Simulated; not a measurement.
Geometry relaxation of NaSr3IrO6 (part 3 of 3)

Continued. System: NaSr3IrO6 (R-3c, 22 atoms in the cell). Method: DFT PBE, scalar-relativistic, plane waves, PAW, spin-polarised; cutoff 420 eV, 4×4×4 k-mesh, Gaussian smearing of 0.05 eV, collinear spins. The structure derives from an entry of the Crystallography Open Database.

Geometry of the input (Å; fractional positions):
```
4.8180  2.7817  3.8520
-4.8180  2.7817  3.8520
0.0000  -5.5633  3.8520
Na 0.2500  0.2500  0.2500
Na 0.7500  0.7500  0.7500
Sr 0.8926  0.6074  0.2500
Sr 0.2500  0.8926  0.6074
Sr 0.6074  0.2500  0.8926
Sr 0.1074  0.3926  0.7500
Sr 0.7500  0.1074  0.3926
Sr 0.3926  0.7500  0.1074
Ir 0.0000  0.0000  0.0000
Ir 0.5000  0.5000  0.5000
O  0.2758  0.0769  0.9428
O  0.9428  0.2758  0.0769
O  0.0769  0.9428  0.2758
O  0.5572  0.4231  0.2242
O  0.4231  0.2242  0.5572
O  0.2242  0.5572  0.4231
O  0.7242  0.9231  0.0572
O  0.0572  0.7242  0.9231
O  0.9231  0.0572  0.7242
O  0.4428  0.5769  0.7758
O  0.5769  0.7758  0.4428
O  0.7758  0.4428  0.5769
```

**Output, continued**
```
--- Relaxed structure (6 steps of the walk, 6 accepted, 2 SCFs on fresh bases) ---
  F+E_penalty+E_count = -54934.25057179 eV   max|allowed force component| = 5.930e-4 eV/Å   (the final SCF, on the basis selected at the relaxed cell)
  cell:  # Å, volume = 316.6262 Å³
    - [4.852782942178128, 2.80175553800216, 3.881275930613069]
    - [-4.852782942178128, 2.80175553800216, 3.881275930613069]
    - [-1.0090159154960594e-33, -5.60351107595394, 3.8812759306494367]
  atoms:
    - { symbol: Na, position: [0.25, 0.25, 0.25] }
    - { symbol: Na, position: [0.75, 0.75, 0.75] }
    - { symbol: Sr, position: [0.892423027043516, 0.6075769729564842, 0.25] }
    - { symbol: Sr, position: [0.24999999999999994, 0.8924230270435161, 0.6075769729564839] }
    - { symbol: Sr, position: [0.6075769729564842, 0.25, 0.8924230270435158] }
    - { symbol: Sr, position: [0.10757697295648405, 0.39242302704351595, 0.7499999999999999] }
    - { symbol: Sr, position: [0.75, 0.107576972956484, 0.39242302704351595] }
    - { symbol: Sr, position: [0.39242302704351595, 0.75, 0.10757697295648411] }
    - { symbol: Ir, position: [5.996436048110284e-20, 6.073151360892136e-20, -3.177860444470366e-20] }
    - { symbol: Ir, position: [0.5, 0.5, 0.5] }
    - { symbol: O, position: [0.2787980605203112, 0.0764683064537246, 0.944413475252659] }
    - { symbol: O, position: [0.9444134752526587, 0.2787980605203111, 0.07646830645372454] }
    - { symbol: O, position: [0.0764683064537246, 0.9444134752526587, 0.2787980605203112] }
    - { symbol: O, position: [0.5555865247473412, 0.42353169354627535, 0.2212019394796887] }
    - { symbol: O, position: [0.4235316935462753, 0.22120193947968872, 0.5555865247473413] }
    - { symbol: O, position: [0.22120193947968886, 0.5555865247473413, 0.4235316935462754] }
    - { symbol: O, position: [0.7212019394796887, 0.9235316935462754, 0.05558652474734105] }
    - { symbol: O, position: [0.05558652474734127, 0.7212019394796887, 0.9235316935462754] }
    - { symbol: O, position: [0.9235316935462754, 0.05558652474734105, 0.7212019394796887] }
    - { symbol: O, position: [0.44441347525265895, 0.5764683064537246, 0.7787980605203113] }
    - { symbol: O, position: [0.5764683064537246, 0.7787980605203113, 0.44441347525265873] }
    - { symbol: O, position: [0.7787980605203112, 0.44441347525265884, 0.5764683064537245] }
--- Löwdin populations: 22 sites ---
  site symbol       q [e]    m [muB]
     0     Na      8.3436     0.0027
     1     Na      8.3436     0.0027
     2     Sr      8.2951     0.0052
     3     Sr      8.2951     0.0052
     4     Sr      8.2951     0.0052
     5     Sr      8.2951     0.0052
     6     Sr      8.2951     0.0052
     7     Sr      8.2951     0.0052
     8     Ir     15.4584     1.0583
     9     Ir     15.4584     1.0583
    10      O      7.0494     0.1527
    11      O      7.0494     0.1527
    12      O      7.0494     0.1527
    13      O      7.0494     0.1527
    14      O      7.0494     0.1527
    15      O      7.0494     0.1527
    16      O      7.0494     0.1527
    17      O      7.0494     0.1527
    18      O      7.0494     0.1527
    19      O      7.0494     0.1527
    20      O      7.0494     0.1527
    21      O      7.0494     0.1527
  spilling = 0.011049 (of n_electrons = 184.000000)
```

**File populations.tsv**
```
# site	symbol	l	j	q_up	q_dn
# orbitals = lowdin
# n_electrons = 184.000000
# spilling = 0.011049
0	Na	0_2S	-	0.993708	0.993682
0	Na	0_3S	-	0.181071	0.178560
0	Na	1_2P	-	2.998376	2.998195
1	Na	0_2S	-	0.993708	0.993682
1	Na	0_3S	-	0.181071	0.178560
1	Na	1_2P	-	2.998376	2.998195
2	Sr	0_4S	-	0.979140	0.979077
2	Sr	0_5S	-	0.182769	0.178661
2	Sr	1_4P	-	2.988255	2.987200
3	Sr	0_4S	-	0.979140	0.979077
3	Sr	0_5S	-	0.182769	0.178661
3	Sr	1_4P	-	2.988255	2.987200
4	Sr	0_4S	-	0.979140	0.979077
4	Sr	0_5S	-	0.182769	0.178661
4	Sr	1_4P	-	2.988255	2.987200
5	Sr	0_4S	-	0.979140	0.979077
5	Sr	0_5S	-	0.182769	0.178661
5	Sr	1_4P	-	2.988255	2.987200
6	Sr	0_4S	-	0.979140	0.979077
6	Sr	0_5S	-	0.182769	0.178661
6	Sr	1_4P	-	2.988255	2.987200
7	Sr	0_4S	-	0.979140	0.979077
7	Sr	0_5S	-	0.182769	0.178661
7	Sr	1_4P	-	2.988255	2.987200
8	Ir	0_5S	-	0.990472	0.990324
8	Ir	0_6S	-	0.289070	0.282606
8	Ir	1_5P	-	2.996927	2.996799
8	Ir	2_5D	-	3.981855	2.930333
9	Ir	0_5S	-	0.990472	0.990324
9	Ir	0_6S	-	0.289070	0.282606
9	Ir	1_5P	-	2.996927	2.996799
9	Ir	2_5D	-	3.981855	2.930333
10	O	0_2S	-	0.929592	0.927672
10	O	1_2P	-	2.671456	2.520649
11	O	0_2S	-	0.929592	0.927672
11	O	1_2P	-	2.671456	2.520649
12	O	0_2S	-	0.929592	0.927672
12	O	1_2P	-	2.671456	2.520649
13	O	0_2S	-	0.929592	0.927672
13	O	1_2P	-	2.671456	2.520649
14	O	0_2S	-	0.929592	0.927672
14	O	1_2P	-	2.671456	2.520649
15	O	0_2S	-	0.929592	0.927672
15	O	1_2P	-	2.671456	2.520649
16	O	0_2S	-	0.929592	0.927672
16	O	1_2P	-	2.671456	2.520649
17	O	0_2S	-	0.929592	0.927672
17	O	1_2P	-	2.671456	2.520649
18	O	0_2S	-	0.929592	0.927672
18	O	1_2P	-	2.671456	2.520649
19	O	0_2S	-	0.929592	0.927672
19	O	1_2P	-	2.671456	2.520649
20	O	0_2S	-	0.929592	0.927672
20	O	1_2P	-	2.671456	2.520649
21	O	0_2S	-	0.929592	0.927672
21	O	1_2P	-	2.671456	2.520649
```

**Trajectory as extended XYZ (Å, eV, eV/Å), 8 frames, from step=1 to step=8**
```
22
Lattice="4.8180 2.7817 3.8520 -4.8180 2.7817 3.8520 0.0000 -5.5633 3.8520" Properties=species:S:1:pos:R:3:forces:R:3 step=1 energy=-54934.10579 pressure_GPa=3.83
Na    0.0000    0.0000    2.8890    0.0000   0.0000   0.0000
Na    0.0000    0.0000    8.6670    0.0000   0.0000   0.0000
Sr    1.3737    2.7817    6.7410    0.0301   0.0000   0.0000
Sr   -3.0959   -0.2012    6.7410   -0.0150   0.0260   0.0000
Sr    1.7221   -2.5805    6.7410   -0.0150  -0.0260   0.0000
Sr   -1.3737   -2.7817    4.8150   -0.0301   0.0000   0.0000
Sr    3.0959    0.2012    4.8150    0.0150  -0.0260   0.0000
Sr   -1.7221    2.5805    4.8150    0.0150   0.0260   0.0000
Ir    0.0000    0.0000    0.0000    0.0000   0.0000   0.0000
Ir    0.0000    0.0000    5.7780    0.0000   0.0000   0.0000
O     0.9583   -4.2640    4.9903    0.2770   0.3261   0.4329
O     3.2136    2.9619    4.9903   -0.4209   0.0769   0.4329
O    -4.1719    1.3021    4.9903    0.1439  -0.4030   0.4329
O     0.6461    1.4796    4.6397    0.1439   0.4030  -0.4329
O     0.9583   -1.2993    4.6397    0.2770  -0.3261  -0.4329
O    -1.6044   -0.1803    4.6397   -0.4209  -0.0769  -0.4329
O    -0.9583    4.2640    6.5657   -0.2770  -0.3261  -0.4329
O    -3.2136   -2.9619    6.5657    0.4209  -0.0769  -0.4329
O     4.1719   -1.3021    6.5657   -0.1439   0.4030  -0.4329
O    -0.6461   -1.4796    6.9163   -0.1439  -0.4030   0.4329
O    -0.9583    1.2993    6.9163   -0.2770   0.3261   0.4329
O     1.6044    0.1803    6.9163    0.4209   0.0769   0.4329
22
Lattice="4.8830 2.8192 3.8823 -4.8830 2.8192 3.8823 0.0000 -5.6384 3.8823" Properties=species:S:1:pos:R:3:forces:R:3 step=2 energy=-54934.17828 pressure_GPa=-1.07
Na    0.0000    0.0000    2.9117    0.0000   0.0000   0.0000
Na    0.0000    0.0000    8.7351    0.0000   0.0000   0.0000
Sr    1.3946    2.8192    6.7940    0.0080   0.0000   0.0000
Sr   -3.1388   -0.2018    6.7940   -0.0040   0.0070   0.0000
Sr    1.7442   -2.6174    6.7940   -0.0040  -0.0070   0.0000
Sr   -1.3946   -2.8192    4.8528   -0.0080   0.0000   0.0000
Sr    3.1388    0.2018    4.8528    0.0040  -0.0070   0.0000
Sr   -1.7442    2.6174    4.8528    0.0040   0.0070   0.0000
Ir    0.0000    0.0000    0.0000    0.0000   0.0000   0.0000
Ir    0.0000    0.0000    5.8234    0.0000   0.0000   0.0000
O     0.9747   -4.3357    5.0496    0.1206   0.1540  -0.0021
O     3.2675    3.0119    5.0496   -0.1937   0.0275  -0.0021
O    -4.2422    1.3238    5.0496    0.0730  -0.1815  -0.0021
O     0.6409    1.4954    4.6561    0.0730   0.1815   0.0021
O     0.9747   -1.3027    4.6561    0.1206  -0.1540   0.0021
O    -1.6155   -0.1927    4.6561   -0.1937  -0.0275   0.0021
O    -0.9747    4.3357    6.5972   -0.1206  -0.1540   0.0021
O    -3.2675   -3.0119    6.5972    0.1937  -0.0275   0.0021
O     4.2422   -1.3238    6.5972   -0.0730   0.1815   0.0021
O    -0.6409   -1.4954    6.9908   -0.0730  -0.1815  -0.0021
O    -0.9747    1.3027    6.9908   -0.1206   0.1540  -0.0021
O     1.6155    0.1927    6.9908    0.1937   0.0275  -0.0021
22
Lattice="4.8474 2.7986 3.8845 -4.8474 2.7986 3.8845 0.0000 -5.5973 3.8845" Properties=species:S:1:pos:R:3:forces:R:3 step=3 energy=-54934.22799 pressure_GPa=-0.01
Na    0.0000    0.0000    2.9134    0.0000   0.0000   0.0000
Na    0.0000    0.0000    8.7401    0.0000   0.0000   0.0000
Sr    1.3755    2.7986    6.7979    0.0157   0.0000   0.0000
Sr   -3.1115   -0.2081    6.7979   -0.0078   0.0136   0.0000
Sr    1.7359   -2.5906    6.7979   -0.0078  -0.0136   0.0000
Sr   -1.3755   -2.7986    4.8556   -0.0157   0.0000   0.0000
Sr    3.1115    0.2081    4.8556    0.0078  -0.0136   0.0000
Sr   -1.7359    2.5906    4.8556    0.0078   0.0136   0.0000
Ir    0.0000    0.0000    0.0000    0.0000   0.0000   0.0000
Ir    0.0000    0.0000    5.8267    0.0000   0.0000   0.0000
O     0.9768   -4.2897    5.0509    0.0125   0.0012  -0.0178
O     3.2266    2.9907    5.0509   -0.0073   0.0102  -0.0178
O    -4.2033    1.2989    5.0509   -0.0052  -0.0115  -0.0178
O     0.6440    1.4997    4.6603   -0.0052   0.0115   0.0178
O     0.9768   -1.3076    4.6603    0.0125  -0.0012   0.0178
O    -1.6208   -0.1921    4.6603   -0.0073  -0.0102   0.0178
O    -0.9768    4.2897    6.6026   -0.0125  -0.0012   0.0178
O    -3.2266   -2.9907    6.6026    0.0073  -0.0102   0.0178
O     4.2033   -1.2989    6.6026    0.0052   0.0115   0.0178
O    -0.6440   -1.4997    6.9931    0.0052  -0.0115  -0.0178
O    -0.9768    1.3076    6.9931   -0.0125   0.0012  -0.0178
O     1.6208    0.1921    6.9931    0.0073   0.0102  -0.0178
22
Lattice="4.8507 2.8006 3.8801 -4.8507 2.8006 3.8801 0.0000 -5.6011 3.8801" Properties=species:S:1:pos:R:3:forces:R:3 step=4 energy=-54934.22860 pressure_GPa=0.00
Na    0.0000    0.0000    2.9101    0.0000   0.0000   0.0000
Na    0.0000    0.0000    8.7303    0.0000   0.0000   0.0000
Sr    1.3783    2.8006    6.7902    0.0114   0.0000   0.0000
Sr   -3.1145   -0.2067    6.7902   -0.0057   0.0098   0.0000
Sr    1.7362   -2.5939    6.7902   -0.0057  -0.0098   0.0000
Sr   -1.3783   -2.8006    4.8501   -0.0114   0.0000   0.0000
Sr    3.1145    0.2067    4.8501    0.0057  -0.0098   0.0000
Sr   -1.7362    2.5939    4.8501    0.0057   0.0098   0.0000
Ir    0.0000    0.0000    0.0000    0.0000   0.0000   0.0000
Ir    0.0000    0.0000    5.8202    0.0000   0.0000   0.0000
O     0.9790   -4.2930    5.0435    0.0087  -0.0015   0.0017
O     3.2284    2.9943    5.0435   -0.0030   0.0082   0.0017
O    -4.2073    1.2987    5.0435   -0.0056  -0.0068   0.0017
O     0.6434    1.5019    4.6568   -0.0056   0.0068  -0.0017
O     0.9790   -1.3081    4.6568    0.0087   0.0015  -0.0017
O    -1.6223   -0.1937    4.6568   -0.0030  -0.0082  -0.0017
O    -0.9790    4.2930    6.5968   -0.0087   0.0015  -0.0017
O    -3.2284   -2.9943    6.5968    0.0030  -0.0082  -0.0017
O     4.2073   -1.2987    6.5968    0.0056   0.0068  -0.0017
O    -0.6434   -1.5019    6.9836    0.0056  -0.0068   0.0017
O    -0.9790    1.3081    6.9836   -0.0087  -0.0015   0.0017
O     1.6223    0.1937    6.9836    0.0030   0.0082   0.0017
22
Lattice="4.8513 2.8009 3.8797 -4.8513 2.8009 3.8797 0.0000 -5.6018 3.8797" Properties=species:S:1:pos:R:3:forces:R:3 step=5 energy=-54934.22863 pressure_GPa=-0.01
Na    0.0000    0.0000    2.9098    0.0000   0.0000   0.0000
Na    0.0000    0.0000    8.7294    0.0000   0.0000   0.0000
Sr    1.3800    2.8009    6.7895    0.0061   0.0000   0.0000
Sr   -3.1156   -0.2054    6.7895   -0.0031   0.0053   0.0000
Sr    1.7357   -2.5955    6.7895   -0.0031  -0.0053   0.0000
Sr   -1.3800   -2.8009    4.8497   -0.0061   0.0000   0.0000
Sr    3.1156    0.2054    4.8497    0.0031  -0.0053   0.0000
Sr   -1.7357    2.5955    4.8497    0.0031   0.0053   0.0000
Ir    0.0000    0.0000    0.0000    0.0000   0.0000   0.0000
Ir    0.0000    0.0000    5.8196    0.0000   0.0000   0.0000
O     0.9803   -4.2942    5.0426    0.0040  -0.0026   0.0035
O     3.2287    2.9961    5.0426    0.0003   0.0047   0.0035
O    -4.2090    1.2981    5.0426   -0.0042  -0.0021   0.0035
O     0.6423    1.5028    4.6567   -0.0042   0.0021  -0.0035
O     0.9803   -1.3077    4.6567    0.0040   0.0026  -0.0035
O    -1.6227   -0.1952    4.6567    0.0003  -0.0047  -0.0035
O    -0.9803    4.2942    6.5966   -0.0040   0.0026  -0.0035
O    -3.2287   -2.9961    6.5966   -0.0003  -0.0047  -0.0035
O     4.2090   -1.2981    6.5966    0.0042   0.0021  -0.0035
O    -0.6423   -1.5028    6.9825    0.0042  -0.0021   0.0035
O    -0.9803    1.3077    6.9825   -0.0040  -0.0026   0.0035
O     1.6227    0.1952    6.9825   -0.0003   0.0047   0.0035
22
Lattice="4.8513 2.8009 3.8797 -4.8513 2.8009 3.8797 0.0000 -5.6018 3.8797" Properties=species:S:1:pos:R:3:forces:R:3 step=6 energy=-54934.25024 pressure_GPa=0.10
Na    0.0000    0.0000    2.9098    0.0000   0.0000   0.0000
Na    0.0000    0.0000    8.7294    0.0000   0.0000   0.0000
Sr    1.3800    2.8009    6.7895    0.0060   0.0000   0.0000
Sr   -3.1156   -0.2054    6.7895   -0.0030   0.0052   0.0000
Sr    1.7357   -2.5955    6.7895   -0.0030  -0.0052   0.0000
Sr   -1.3800   -2.8009    4.8497   -0.0060   0.0000   0.0000
Sr    3.1156    0.2054    4.8497    0.0030  -0.0052   0.0000
Sr   -1.7357    2.5955    4.8497    0.0030   0.0052   0.0000
Ir    0.0000    0.0000    0.0000    0.0000   0.0000   0.0000
Ir    0.0000    0.0000    5.8196    0.0000   0.0000   0.0000
O     0.9803   -4.2942    5.0426    0.0041  -0.0027   0.0034
O     3.2287    2.9961    5.0426    0.0003   0.0049   0.0034
O    -4.2090    1.2981    5.0426   -0.0044  -0.0022   0.0034
O     0.6423    1.5028    4.6567   -0.0044   0.0022  -0.0034
O     0.9803   -1.3077    4.6567    0.0041   0.0027  -0.0034
O    -1.6227   -0.1952    4.6567    0.0003  -0.0049  -0.0034
O    -0.9803    4.2942    6.5966   -0.0041   0.0027  -0.0034
O    -3.2287   -2.9961    6.5966   -0.0003  -0.0049  -0.0034
O     4.2090   -1.2981    6.5966    0.0044   0.0022  -0.0034
O    -0.6423   -1.5028    6.9825    0.0044  -0.0022   0.0034
O    -0.9803    1.3077    6.9825   -0.0041  -0.0027   0.0034
O     1.6227    0.1952    6.9825   -0.0003   0.0049   0.0034
22
Lattice="4.8528 2.8018 3.8813 -4.8528 2.8018 3.8813 0.0000 -5.6035 3.8813" Properties=species:S:1:pos:R:3:forces:R:3 step=7 energy=-54934.24953 pressure_GPa=0.01
Na    0.0000    0.0000    2.9110    0.0000   0.0000   0.0000
Na    0.0000    0.0000    8.7329    0.0000   0.0000   0.0000
Sr    1.3823    2.8018    6.7922   -0.0006   0.0000   0.0000
Sr   -3.1175   -0.2038    6.7922    0.0003  -0.0005   0.0000
Sr    1.7352   -2.5980    6.7922    0.0003   0.0005   0.0000
Sr   -1.3823   -2.8018    4.8516    0.0006   0.0000   0.0000
Sr    3.1175    0.2038    4.8516   -0.0003   0.0005   0.0000
Sr   -1.7352    2.5980    4.8516   -0.0003  -0.0005   0.0000
Ir    0.0000    0.0000    0.0000    0.0000   0.0000   0.0000
Ir    0.0000    0.0000    5.8219    0.0000   0.0000   0.0000
O     0.9819   -4.2967    5.0444    0.0003  -0.0005  -0.0003
O     3.2301    2.9986    5.0444    0.0003   0.0005  -0.0003
O    -4.2119    1.2980    5.0444   -0.0006   0.0000  -0.0003
O     0.6408    1.5037    4.6588   -0.0006   0.0000   0.0003
O     0.9819   -1.3068    4.6588    0.0003   0.0005   0.0003
O    -1.6227   -0.1969    4.6588    0.0003  -0.0005   0.0003
O    -0.9819    4.2967    6.5994   -0.0003   0.0005   0.0003
O    -3.2301   -2.9986    6.5994   -0.0003  -0.0005   0.0003
O     4.2119   -1.2980    6.5994    0.0006   0.0000   0.0003
O    -0.6408   -1.5037    6.9851    0.0006   0.0000  -0.0003
O    -0.9819    1.3068    6.9851   -0.0003  -0.0005  -0.0003
O     1.6227    0.1969    6.9851   -0.0003   0.0005  -0.0003
22
Lattice="4.8528 2.8018 3.8813 -4.8528 2.8018 3.8813 0.0000 -5.6035 3.8813" Properties=species:S:1:pos:R:3:forces:R:3 step=8 energy=-54934.25057 pressure_GPa=0.01
Na    0.0000    0.0000    2.9110    0.0000   0.0000   0.0000
Na    0.0000    0.0000    8.7329    0.0000   0.0000   0.0000
Sr    1.3823    2.8018    6.7922   -0.0006   0.0000   0.0000
Sr   -3.1175   -0.2038    6.7922    0.0003  -0.0005   0.0000
Sr    1.7352   -2.5980    6.7922    0.0003   0.0005   0.0000
Sr   -1.3823   -2.8018    4.8516    0.0006   0.0000   0.0000
Sr    3.1175    0.2038    4.8516   -0.0003   0.0005   0.0000
Sr   -1.7352    2.5980    4.8516   -0.0003  -0.0005   0.0000
Ir    0.0000    0.0000    0.0000    0.0000   0.0000   0.0000
Ir    0.0000    0.0000    5.8219    0.0000   0.0000   0.0000
O     0.9819   -4.2967    5.0444    0.0003  -0.0005  -0.0003
O     3.2301    2.9986    5.0444    0.0003   0.0005  -0.0003
O    -4.2119    1.2980    5.0444   -0.0006   0.0000  -0.0003
O     0.6408    1.5037    4.6588   -0.0006   0.0000   0.0003
O     0.9819   -1.3068    4.6588    0.0003   0.0005   0.0003
O    -1.6227   -0.1969    4.6588    0.0003  -0.0005   0.0003
O    -0.9819    4.2967    6.5994   -0.0003   0.0005   0.0003
O    -3.2301   -2.9986    6.5994   -0.0003  -0.0005   0.0003
O     4.2119   -1.2980    6.5994    0.0006   0.0000   0.0003
O    -0.6408   -1.5037    6.9851    0.0006   0.0000  -0.0003
O    -0.9819    1.3068    6.9851   -0.0003  -0.0005  -0.0003
O     1.6227    0.1969    6.9851   -0.0003   0.0005  -0.0003
```

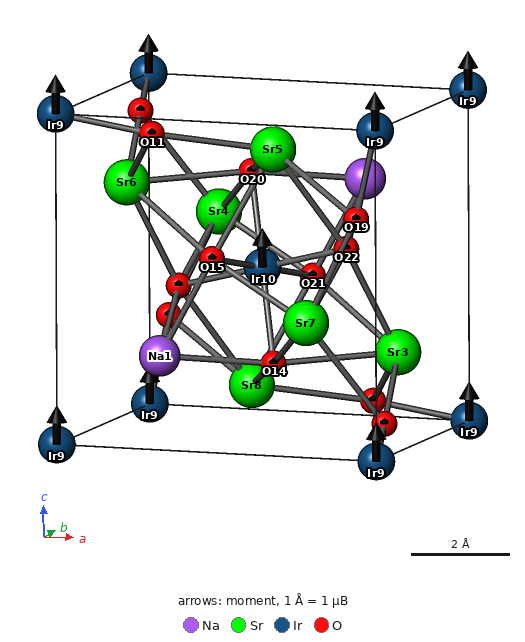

Fig. 1: Magnetic moments of the sites as black arrows (ball-and-stick view of the cell of the calculation, seen slightly off an axis; atoms are numbered from 1 in the order of the input); small moments hardly show. The run is collinear, so the axis drawn is arbitrary. Site moments: Ir9, Ir10 (0.81 μB); all 12 O atoms (0.12 μB). They are counted near the atoms and needn't add up to the moment of the cell.

The PBE cell relaxation behind this (22 atoms in its input) needed 6.3 min (wall time) on 4 threads of Arm Neoverse N1, with a peak memory of 1.5 GiB. Launch command: `dft run input.yaml --threads 4 --pin off --max-ram 10240MiB --backend cpu --events-out ev --progress --plain --runs-dir out`. The host was shared, and the program was a development build.
